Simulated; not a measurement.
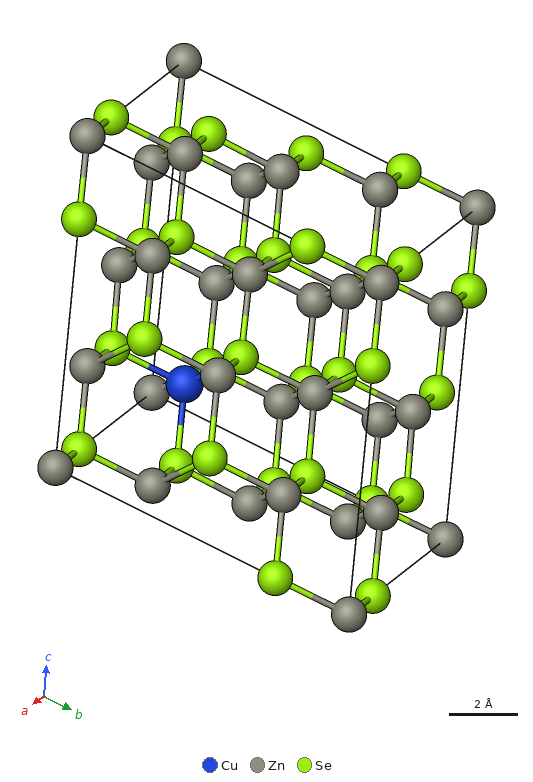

*The input geometry (ball-and-stick view of the cell of the calculation, seen slightly off an axis).*

Near neighbours in the crystal (not all of them lie inside the picture): Cu has 4 Se at 2.44 Å; Zn has 4 Se at 2.48 to 2.49 Å; Se has 1 Cu at 2.44 Å and 3 Zn at 2.48 Å; Se has 4 Zn at 2.48 to 2.49 Å.

## Geometry relaxation, with input and output: Zn15CuSe16 (charge +1) (part 1 of 3)

The run: geometry relaxation of Zn15CuSe16 (defect cell, 32 atoms in the cell, total charge +1). Method and program: DFT PBE, scalar-relativistic, plane waves, PAW, spin-polarised.

The structure derives from a Materials Project entry. It belongs to a series of runs on one base structure; here: Cu on a Zn site (a), charge +1, atoms relaxed at the host's cell. Figures and captions count atoms from 1; the log counts them from 0 in places.

## What the program printed
```
Engine: dft, x86_64-unknown-linux-gnu
Pseudopotentials: kind: paw
Pseudopotential: Cu, paw, valence charge 19, recommended cutoff 420 eV (normal), Cu.paw
Pseudopotential: Zn, paw, valence charge 12, recommended cutoff 420 eV (normal), Zn.paw
Pseudopotential: Se, paw, valence charge 16, recommended cutoff 420 eV (normal), Se.paw
Functional definition: PBE
  parameter kappa = 0.804
  parameter beta = 0.06672455060314922
  exchange = pbe_x(kappa = kappa, mu = beta*pi^2/3)
  correlation = pbe_c(beta = beta)
Crystal: 32 atoms, lattice volume = 753.224 Å³
Basis set: ecut = 420 eV, 14771 PW (Γ), exchange–correlation on 144×144×144 points (8 copies of the dense FFT grid, shifted against one another)
Bands: 274, of which v1, the nominal top of the filled ones, is band 227 counted from 1 (226 counted from 0)
Symmetry: 24 space group operations
Space group: I-43m (ITA 217), of the structure as read, at distance tolerance 9.1e-5 Å
Magnetic group: BNS 217.78 (UNI 1580), of the structure as read, at distance tolerance 9.1e-5 Å
k-points: 2 of 8 (time reversal used)
Non-local potential: Cu, projectors of the file, l = 0: 3, l = 1: 2, l = 2: 3, l = 3: 1
Non-local potential: Zn, projectors of the file, l = 0: 2, l = 1: 2, l = 2: 3, l = 3: 1
Non-local potential: Se, projectors of the file, l = 0: 2, l = 1: 2, l = 2: 3, l = 3: 1
PAW form: soft (Blöchl's): semilocal exchange-correlation on the pseudo side does not see the compensation charge
PAW one-centre angular grid: Cu, 590 points (default); XC on 64 Gauss nodes
PAW one-centre angular grid: Zn, 590 points (default); XC on 64 Gauss nodes
PAW one-centre angular grid: Se, 590 points (default); XC on 64 Gauss nodes
Initial density: superposition of atomic densities (chi_scale 0.1, normalization cell, long waves kept (reshape's long-wave potential 0.12 eV rms))
Starting moments: Σ|m| = 2 μB on 1 of 32 sites
Initial wavefunctions: pseudopotential atomic-orbital guess
Functional: x = pbe(κ = 0.804, μ = 0.2195149727645171), c = pbe(β = 0.06672455060314922)
SCF iter   1: F=—  HF=-143950.350858 eV  |F-HF|=—  |Δ(HF+E_count)|=         —  Δρ=4.41e-2 (↑4.41e-2 ↓3.61e-2)  dr2=4.12e1  dr2_m=3.45e-1  M=2.000 μB ∫|m|=2.024 μB  β_m=0.30  ethr=3.10e-3  ⟨swp⟩=6.0  Hψ=3714  notcnv=0  defer=13
preconditioner: auto → Resta (q_TF=auto, 2.508 Å⁻¹)  ε∞=4.8  [insulator: Δε(μ)=0.106 eV  Ē_g=11.773 eV  σ=0.010 eV  W_gap=0.83  n_scr=200 (ndim 8)  ℏωp=22.9 eV  f_vac=0.075  D(μ)=53.00/eV (n_scr^D=602)  ε∞_Penn≈4.8]
spin=Collinear: Resta preconditioning applied to the charge; magnetization (m = ρ↑ − ρ↓) channel mixes plain (no charge-response kernel on spin).
SCF iter   2: F=—  HF=-143946.537763 eV  |F-HF|=—  |Δ(HF+E_count)|=    3.81e0  Δρ=5.36e-2 (↑1.93e-2 ↓5.36e-2)  dr2=1.32e1  dr2_m=6.61e0  M=2.000 μB ∫|m|=2.062 μB  β_m=0.30  ethr=3.10e-3  ⟨swp⟩=3.0  Hψ=2254  notcnv=0  defer=164
SCF iter   3: F=—  HF=-143944.057587 eV  |F-HF|=—  |Δ(HF+E_count)|=    2.48e0  Δρ=1.94e-2 (↑1.94e-2 ↓1.13e-2)  dr2=4.62e0  dr2_m=5.62e-1  M=2.000 μB ∫|m|=2.045 μB  β_m=0.30  ethr=2.91e-3  ⟨swp⟩=2.0  Hψ=2196  notcnv=0  defer=164
SCF iter   4: F=—  HF=-143943.102109 eV  |F-HF|=—  |Δ(HF+E_count)|=   9.55e-1  Δρ=1.53e-2 (↑1.25e-2 ↓1.53e-2)  dr2=4.22e-1  dr2_m=1.25e0  M=2.000 μB ∫|m|=2.057 μB  β_m=0.30  ethr=1.02e-3  ⟨swp⟩=2.0  Hψ=1433  notcnv=0  defer=164
SCF iter   5: F=—  HF=-143943.138426 eV  |F-HF|=—  |Δ(HF+E_count)|=   3.63e-2  Δρ=9.86e-3 (↑9.13e-3 ↓9.86e-3)  dr2=7.55e-2  dr2_m=6.12e-1  M=2.000 μB ∫|m|=2.061 μB  β_m=0.30  ethr=9.31e-5  ⟨swp⟩=2.0  Hψ=1796  notcnv=0  defer=164
SCF iter   6: F=—  HF=-143943.218016 eV  |F-HF|=—  |Δ(HF+E_count)|=   7.96e-2  Δρ=8.09e-3 (↑6.54e-3 ↓8.09e-3)  dr2=6.96e-2  dr2_m=3.53e-1  M=2.000 μB ∫|m|=2.065 μB  β_m=0.30  ethr=1.66e-5  ⟨swp⟩=2.2  Hψ=1667  notcnv=0  defer=164
SCF iter   7: F=—  HF=-143943.216988 eV  |F-HF|=—  |Δ(HF+E_count)|=   1.03e-3  Δρ=4.89e-3 (↑4.89e-3 ↓4.01e-3)  dr2=1.68e-2  dr2_m=1.35e-1  M=2.000 μB ∫|m|=2.067 μB  β_m=0.30  ethr=1.53e-5  ⟨swp⟩=2.2  Hψ=1166  notcnv=0  defer=164
SCF iter   8: F=—  HF=-143943.227944 eV  |F-HF|=—  |Δ(HF+E_count)|=   1.10e-2  Δρ=3.93e-3 (↑3.93e-3 ↓2.51e-3)  dr2=1.47e-2  dr2_m=7.12e-2  M=2.000 μB ∫|m|=2.070 μB  β_m=0.30  ethr=3.71e-6  ⟨swp⟩=2.0  Hψ=2194  notcnv=0  defer=164
SCF iter   9: F=—  HF=-143943.233779 eV  |F-HF|=—  |Δ(HF+E_count)|=   5.83e-3  Δρ=3.20e-3 (↑2.75e-3 ↓3.20e-3)  dr2=3.35e-3  dr2_m=6.07e-2  M=2.000 μB ∫|m|=2.072 μB  β_m=0.30  ethr=3.25e-6  ⟨swp⟩=2.0  Hψ=1478  notcnv=0  defer=164
Mixer restart at iter 9: flushing history
spin-set hold released at iteration 9 (site moments contracting): the magnetisation degrees of freedom join the quasi-Newton model from the next iteration; the mixer history was flushed
SCF iter  10: F=—  HF=-143943.237132 eV  |F-HF|=—  |Δ(HF+E_count)|=   3.35e-3  Δρ=2.17e-3 (↑2.17e-3 ↓1.88e-3)  dr2=1.52e-3  dr2_m=2.78e-2  M=2.000 μB ∫|m|=2.074 μB  β_m=0.60  ethr=7.37e-7  ⟨swp⟩=2.0  Hψ=1469  notcnv=0  defer=164
SCF iter  11: F=—  HF=-143943.259040 eV  |F-HF|=—  |Δ(HF+E_count)|=   2.19e-2  Δρ=4.75e-3 (↑5.94e-4 ↓4.75e-3)  dr2=1.92e-1  dr2_m=3.02e-2  M=2.000 μB ∫|m|=2.080 μB  β_m=0.29  ethr=3.36e-7  ⟨swp⟩=3.0  Hψ=2030  notcnv=0  defer=164  recentre
SCF iter  12: F=—  HF=-143943.240921 eV  |F-HF|=—  |Δ(HF+E_count)|=   1.81e-2  Δρ=5.97e-4 (↑5.97e-4 ↓5.01e-4)  dr2=1.08e-4  dr2_m=2.06e-3  M=2.000 μB ∫|m|=2.080 μB  β_m=0.38  ethr=3.36e-7  ⟨swp⟩=3.0  Hψ=2354  notcnv=0  defer=164
SCF iter  13: F=—  HF=-143943.241181 eV  |F-HF|=—  |Δ(HF+E_count)|=   2.61e-4  Δρ=7.57e-5 (↑4.12e-5 ↓7.57e-5)  dr2=1.01e-4  dr2_m=7.96e-6  M=2.000 μB ∫|m|=2.083 μB  β_m=0.55  ethr=2.38e-8  ⟨swp⟩=2.0  Hψ=1842  notcnv=0  defer=164
SCF iter  14: F=—  HF=-143943.241203 eV  |F-HF|=—  |Δ(HF+E_count)|=   2.18e-5  Δρ=5.99e-5 (↑1.93e-5 ↓5.99e-5)  dr2=3.21e-5  dr2_m=4.40e-6  M=2.000 μB ∫|m|=2.083 μB  β_m=0.70  ethr=2.22e-8  ⟨swp⟩=2.2  Hψ=1564  notcnv=0  defer=164
SCF iter  15: F=—  HF=-143943.241208 eV  |F-HF|=—  |Δ(HF+E_count)|=   5.04e-6  Δρ=5.15e-5 (↑1.74e-5 ↓5.15e-5)  dr2=2.94e-5  dr2_m=2.21e-6  M=2.000 μB ∫|m|=2.083 μB  β_m=0.74  ethr=3.44e-9  ⟨swp⟩=14.8  Hψ=10516  notcnv=0
SCF iter  16: F=-143943.241207 eV  HF=-143943.241207 eV  |F-HF|=9.48e-8  |Δ(HF+E_count)|=   1.45e-6  Δρ=4.55e-6 (↑3.21e-6 ↓4.55e-6)  dr2=2.40e-7  dr2_m=5.57e-8  M=2.000 μB ∫|m|=2.084 μB  ethr=3.44e-9  ⟨swp⟩=7.8  Hψ=7621  notcnv=0
SCF 1 converged in 16 iterations: F = -143943.241207 eV  dr2 = 2.40e-7
  greatest PAW one-centre occupation: 1.000 electrons in one spin orbital (limit 2), on the Cu atom at site 0 (counted from 0), in its partial waves of l = 0
relax step   1: F+E_penalty+E_count = -143943.24120672 eV  Δ(F+E_penalty+E_count) = +0.000e0 eV  max|allowed force component| = 8.317e-2 eV/Å  Δτ_max = 0.0000 Å  (16 SCF iters, dr2 threshold 1.56e-5 eV, accepted)
Initial density: handed on by an earlier stage of this run
Starting moments: Σ|m| = 2 μB on 1 of 32 sites; this step starts from the density that it was given
Initial wavefunctions: those handed on with the density
iter 1 solved again at ethr=1.17e-6 eV; its pass at ethr=3.10e-3 eV (dr2=5.33e-3 eV) is discarded
SCF iter   1: F=—  HF=-143943.252895 eV  |F-HF|=—  |Δ(HF+E_count)|=         —  Δρ=7.04e-4 (↑5.34e-4 ↓7.04e-4)  dr2=5.39e-3  dr2_m=3.99e-4  M=2.000 μB ∫|m|=2.084 μB  β_m=0.30  ethr=1.17e-6  ⟨swp⟩=2.0  Hψ=2732  notcnv=0  defer=164
preconditioner: auto → Resta (q_TF=auto, 2.508 Å⁻¹)  ε∞=5.6  [insulator: Δε(μ)=0.135 eV  Ē_g=10.687 eV  σ=0.010 eV  W_gap=0.83  n_scr=200 (ndim 8)  ℏωp=22.9 eV  f_vac=0.132  D(μ)=53.00/eV (n_scr^D=602)  ε∞_Penn≈5.6]
spin=Collinear: Resta preconditioning applied to the charge; magnetization (m = ρ↑ − ρ↓) channel mixes plain (no charge-response kernel on spin).
SCF iter   2: F=—  HF=-143943.251978 eV  |F-HF|=—  |Δ(HF+E_count)|=   9.17e-4  Δρ=4.75e-4 (↑3.87e-4 ↓4.75e-4)  dr2=3.13e-3  dr2_m=8.04e-5  M=2.000 μB ∫|m|=2.084 μB  β_m=0.31  ethr=1.17e-6  ⟨swp⟩=2.0  Hψ=1844  notcnv=0  defer=164
SCF iter   3: F=—  HF=-143943.251549 eV  |F-HF|=—  |Δ(HF+E_count)|=   4.29e-4  Δρ=4.89e-4 (↑2.66e-4 ↓4.89e-4)  dr2=2.32e-3  dr2_m=2.41e-4  M=2.000 μB ∫|m|=2.084 μB  β_m=0.17  ethr=6.89e-7  ⟨swp⟩=2.0  Hψ=1844  notcnv=0  defer=164
SCF iter   4: F=—  HF=-143943.251161 eV  |F-HF|=—  |Δ(HF+E_count)|=   3.88e-4  Δρ=1.32e-4 (↑1.32e-4 ↓1.26e-4)  dr2=2.10e-4  dr2_m=4.70e-6  M=2.000 μB ∫|m|=2.084 μB  β_m=0.55  ethr=5.12e-7  ⟨swp⟩=2.0  Hψ=1088  notcnv=0  defer=164
SCF iter   5: F=—  HF=-143943.251133 eV  |F-HF|=—  |Δ(HF+E_count)|=   2.89e-5  Δρ=1.28e-5 (↑1.28e-5 ↓1.27e-5)  dr2=4.06e-6  dr2_m=6.26e-8  M=2.000 μB ∫|m|=2.084 μB  β_m=0.53  ethr=4.62e-8  ⟨swp⟩=2.0  Hψ=1439  notcnv=0  defer=164
SCF iter   6: F=—  HF=-143943.250951 eV  |F-HF|=—  |Δ(HF+E_count)|=   1.82e-4  Δρ=6.32e-6 (↑5.75e-6 ↓6.32e-6)  dr2=9.92e-7  dr2_m=4.29e-8  M=2.000 μB ∫|m|=2.084 μB  β_m=0.49  ethr=8.94e-10  ⟨swp⟩=2.0  Hψ=1463  notcnv=0  defer=164
SCF iter   7: F=—  HF=-143943.250951 eV  |F-HF|=—  |Δ(HF+E_count)|=   2.68e-8  Δρ=4.66e-6 (↑2.80e-6 ↓4.66e-6)  dr2=4.40e-7  dr2_m=3.87e-8  M=2.000 μB ∫|m|=2.084 μB  β_m=0.75  ethr=2.19e-10  ⟨swp⟩=2.0  Hψ=1398  notcnv=0  defer=164
SCF iter   8: F=—  HF=-143943.250951 eV  |F-HF|=—  |Δ(HF+E_count)|=   3.39e-7  Δρ=3.42e-6 (↑1.32e-6 ↓3.42e-6)  dr2=1.48e-7  dr2_m=8.45e-9  M=2.000 μB ∫|m|=2.084 μB  β_m=0.69  ethr=9.70e-11  ⟨swp⟩=2.0  Hψ=1505  notcnv=0  defer=164
iter 9 did not close the SCF: its close was put off for a magnetic moment that had not settled (scf_convergence_deferred on its scf_iter line)
SCF iter   9: F=-143943.250951 eV  HF=-143943.250951 eV  |F-HF|=2.42e-8  |Δ(HF+E_count)|=   1.19e-8  Δρ=1.95e-6 (↑3.94e-7 ↓1.95e-6)  dr2=3.46e-8  dr2_m=5.20e-9  M=2.000 μB ∫|m|=2.084 μB  β_m=0.85  ethr=2.20e-11  ⟨swp⟩=12.5  Hψ=7499  notcnv=0
iter 10 did not close the SCF: its close was put off for a magnetic moment that had not settled (scf_convergence_deferred on its scf_iter line)
SCF iter  10: F=-143943.250951 eV  HF=-143943.250951 eV  |F-HF|=3.34e-8  |Δ(HF+E_count)|=   6.46e-9  Δρ=1.70e-6 (↑4.75e-7 ↓1.70e-6)  dr2=3.03e-8  dr2_m=2.95e-9  M=2.000 μB ∫|m|=2.084 μB  β_m=0.69  ethr=7.62e-12  ⟨swp⟩=6.0  Hψ=6021  notcnv=0
SCF iter  11: F=-143943.250951 eV  HF=-143943.250951 eV  |F-HF|=4.95e-10  |Δ(HF+E_count)|=   2.59e-9  Δρ=1.90e-7 (↑9.68e-8 ↓1.90e-7)  dr2=5.62e-10  dr2_m=2.15e-11  M=2.000 μB ∫|m|=2.084 μB  ethr=6.67e-12  ⟨swp⟩=4.8  Hψ=5671  notcnv=0
SCF 2 converged in 11 iterations: F = -143943.250951 eV  dr2 = 5.62e-10
relax step   2: F+E_penalty+E_count = -143943.25095093 eV  Δ(F+E_penalty+E_count) = -9.744e-3 eV  max|allowed force component| = 3.710e-2 eV/Å  Δτ_max = 0.0101 Å  (11 SCF iters, accepted)
SCF iter   1: F=—  HF=-143943.255008 eV  |F-HF|=—  |Δ(HF+E_count)|=         —  Δρ=5.90e-4 (↑5.81e-4 ↓5.90e-4)  dr2=5.11e-3  dr2_m=9.76e-5  M=2.000 μB ∫|m|=2.084 μB  β_m=0.30  ethr=1.62e-5  ⟨swp⟩=3.0  Hψ=1915  notcnv=0  defer=164
preconditioner: auto → Resta (q_TF=auto, 2.508 Å⁻¹)  ε∞=5.6  [insulator: Δε(μ)=0.137 eV  Ē_g=10.688 eV  σ=0.010 eV  W_gap=0.83  n_scr=200 (ndim 8)  ℏωp=22.9 eV  f_vac=0.132  D(μ)=53.00/eV (n_scr^D=602)  ε∞_Penn≈5.6]
spin=Collinear: Resta preconditioning applied to the charge; magnetization (m = ρ↑ − ρ↓) channel mixes plain (no charge-response kernel on spin).
SCF iter   2: F=—  HF=-143943.253848 eV  |F-HF|=—  |Δ(HF+E_count)|=   1.16e-3  Δρ=3.98e-4 (↑3.98e-4 ↓3.78e-4)  dr2=2.47e-3  dr2_m=1.00e-5  M=2.000 μB ∫|m|=2.084 μB  β_m=0.48  ethr=1.13e-6  ⟨swp⟩=2.0  Hψ=1298  notcnv=0  defer=164
SCF iter   3: F=—  HF=-143943.253607 eV  |F-HF|=—  |Δ(HF+E_count)|=   2.41e-4  Δρ=8.50e-4 (↑2.23e-4 ↓8.50e-4)  dr2=6.82e-3  dr2_m=7.78e-4  M=2.000 μB ∫|m|=2.084 μB  β_m=0.27  ethr=5.43e-7  ⟨swp⟩=2.0  Hψ=1856  notcnv=0  defer=164  recentre
SCF iter   4: F=—  HF=-143943.252988 eV  |F-HF|=—  |Δ(HF+E_count)|=   6.19e-4  Δρ=1.09e-4 (↑1.09e-4 ↓1.09e-4)  dr2=1.43e-4  dr2_m=4.94e-6  M=2.000 μB ∫|m|=2.084 μB  β_m=0.57  ethr=5.43e-7  ⟨swp⟩=2.0  Hψ=1844  notcnv=0  defer=164
SCF iter   5: F=—  HF=-143943.252988 eV  |F-HF|=—  |Δ(HF+E_count)|=   3.69e-7  Δρ=3.16e-5 (↑1.83e-5 ↓3.16e-5)  dr2=1.49e-5  dr2_m=5.82e-7  M=2.000 μB ∫|m|=2.084 μB  β_m=0.53  ethr=3.14e-8  ⟨swp⟩=2.0  Hψ=1439  notcnv=0  defer=164
SCF iter   6: F=—  HF=-143943.252817 eV  |F-HF|=—  |Δ(HF+E_count)|=   1.71e-4  Δρ=1.27e-5 (↑7.03e-6 ↓1.27e-5)  dr2=3.11e-6  dr2_m=9.14e-8  M=2.000 μB ∫|m|=2.084 μB  β_m=0.49  ethr=3.27e-9  ⟨swp⟩=2.0  Hψ=1432  notcnv=0  defer=164
SCF iter   7: F=—  HF=-143943.252817 eV  |F-HF|=—  |Δ(HF+E_count)|=   4.26e-8  Δρ=2.89e-6 (↑2.89e-6 ↓2.76e-6)  dr2=4.48e-7  dr2_m=1.99e-9  M=2.000 μB ∫|m|=2.084 μB  β_m=0.75  ethr=6.84e-10  ⟨swp⟩=2.0  Hψ=1434  notcnv=0  defer=164
SCF iter   8: F=—  HF=-143943.252817 eV  |F-HF|=—  |Δ(HF+E_count)|=   3.29e-7  Δρ=5.68e-6 (↑1.57e-6 ↓5.68e-6)  dr2=3.67e-7  dr2_m=3.14e-8  M=2.000 μB ∫|m|=2.084 μB  β_m=0.77  ethr=2.20e-11  ⟨swp⟩=12.5  Hψ=7563  notcnv=0
SCF iter   9: F=-143943.252817 eV  HF=-143943.252817 eV  |F-HF|=3.96e-9  |Δ(HF+E_count)|=   2.50e-9  Δρ=8.64e-7 (↑3.86e-7 ↓8.64e-7)  dr2=1.12e-8  dr2_m=1.16e-9  M=2.000 μB ∫|m|=2.084 μB  ethr=2.20e-11  ⟨swp⟩=5.5  Hψ=6297  notcnv=0
SCF 3 converged in 9 iterations: F = -143943.252817 eV  dr2 = 1.12e-8
relax step   3: F+E_penalty+E_count = -143943.25281722 eV  Δ(F+E_penalty+E_count) = -1.866e-3 eV  max|allowed force component| = 1.316e-2 eV/Å  Δτ_max = 0.0109 Å  (9 SCF iters, accepted)
```

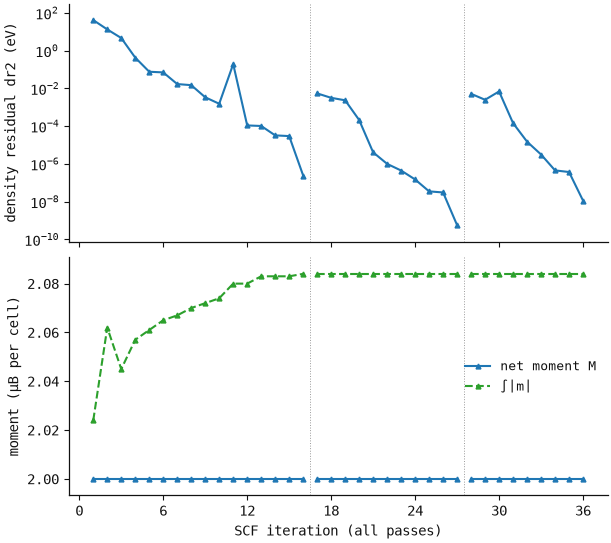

*Convergence of the self-consistent field: density residual dr2 and magnetic moment against the SCF iteration. The dotted lines part the SCF passes of the relaxation: geometry steps, rejected trials and re-solves on a re-selected basis.*

The passes take 16, 11 and 9 iterations. The net moment stays at 2.0 μB per cell.

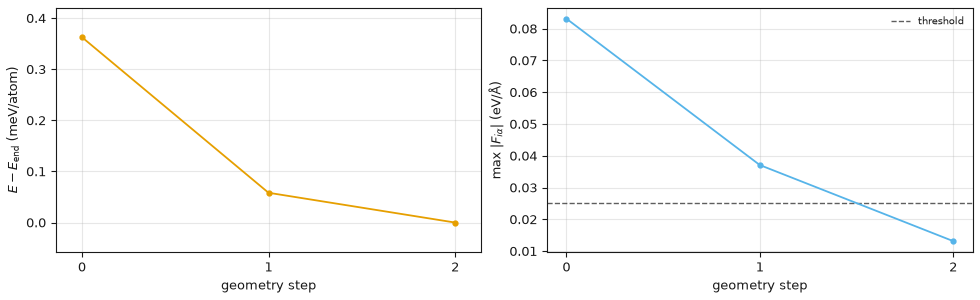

*Progress of the relaxation, step by step (the first geometry is step 0 here and step 1 in the log).*

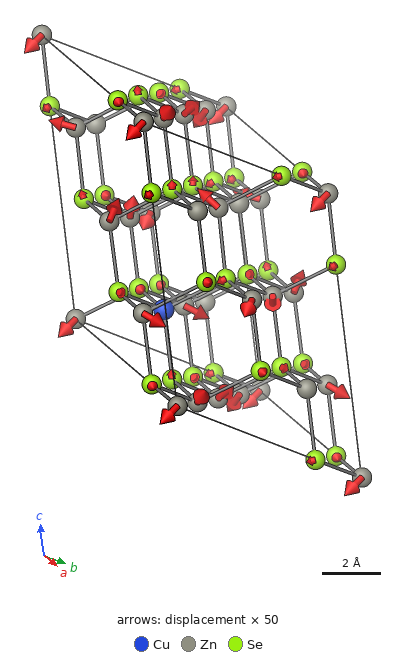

*The starting structure with the displacements as red arrows, magnified 50 times (ball-and-stick view of the cell of the calculation, seen slightly off an axis).*

The largest moves, 0.020 Å, are those of 12 atoms (Zn2, Zn4, Zn5, Zn6 and others). Largest moves by element: Zn 0.020 Å, Se 0.007 Å. Cu stays in place. The lattice vectors keep their values. Among the contacts that change: Zn10–Se26 2.478 → 2.495 Å, Zn10–Se20 2.487 → 2.478 Å, Cu1–Se17 2.438 → 2.430 Å. After 2 geometry steps the energy has fallen by 0.4 meV per atom. Largest force component: 0.083 eV/Å at the start, 0.013 eV/Å at the end. (Atoms are counted from 1 in the order of the input.)

```
SCF converged after 9 iterations
Magnetization: 2.0000 μB (228.0000 up, 226.0000 down)
Absolute magnetization: 2.0329 μB (∫|ρ↑−ρ↓|, with the PAW one-centre terms)
Spin contamination: 0.0016 ħ² per cell (⟨S²⟩ above its minimum at these occupations)
Per-site moments (μB) at R_I (Å): [(0.37811193986813135, 1.0024370740439383), (0.008857663734651109, 1.0222158147274605), (0.0052129023850835295, 1.0252000782089), (0.008857663734651057, 1.022215814727461), (0.008857663734651054, 1.022215814727461), (0.008857663734650943, 1.0222158147274605), (0.008857663734650896, 1.0222158147274605), (0.005212902385083514, 1.0252000782088997), (0.008857663734650979, 1.0222158147274596), (0.008857663734651113, 1.0222158147274605), (0.005212902385083346, 1.0252000782089001), (0.008857663734651114, 1.0222158147274605), (0.008857663734651086, 1.02221581472746), (0.008857663734651314, 1.0222158147274603), (0.008857663734651, 1.0222158147274605), (0.008857663734651132, 1.0222158147274605), (0.11885031712350477, 1.002437074043939), (0.03397994623441275, 1.0222158147274605), (0.0339799462344125, 1.0222158147274605), (0.03397994623441293, 1.0222158147274605), (0.03397994623441277, 1.022215814727461), (0.03397994623441289, 1.0222158147274607), (0.03397994623441284, 1.02221581472746), (0.03397994623441305, 1.0222158147274603), (0.033979946234412875, 1.0222158147274596), (0.11885031712350493, 1.0024370740439386), (0.03397994623441302, 1.0222158147274607), (0.11885031712350512, 1.0024370740439383), (0.03397994623441283, 1.0222158147274605), (0.03397994623441315, 1.022215814727461), (0.03397994623441313, 1.0222158147274605), (0.11885031712350502, 1.0024370740439383)]
Free energy (F): -143943.252817 eV
Harris-Foulkes:  -143943.252817 eV  (|F-HF|=3.96e-9)
Internal energy: -143943.250167 eV  (E = F + TS)
E sigma→0 (E₀):  -143943.251492 eV
Entropy (-TS):   -0.002650 eV (-0.083 meV/atom)
Fermi energy:    6.177579 eV
```

Timing: the PBE relaxation behind this (32 atoms in its input) took 3.8 min (wall time) on 4 threads of Intel Xeon Platinum 8488C (Sapphire Rapids), with a peak memory of 4 GiB. Command: `dft run input.yaml --threads 4 --pin off --max-ram 10240MiB --backend cpu --events-out ev --progress --plain --runs-dir out`. The machine was shared with other jobs. The program was a development build.
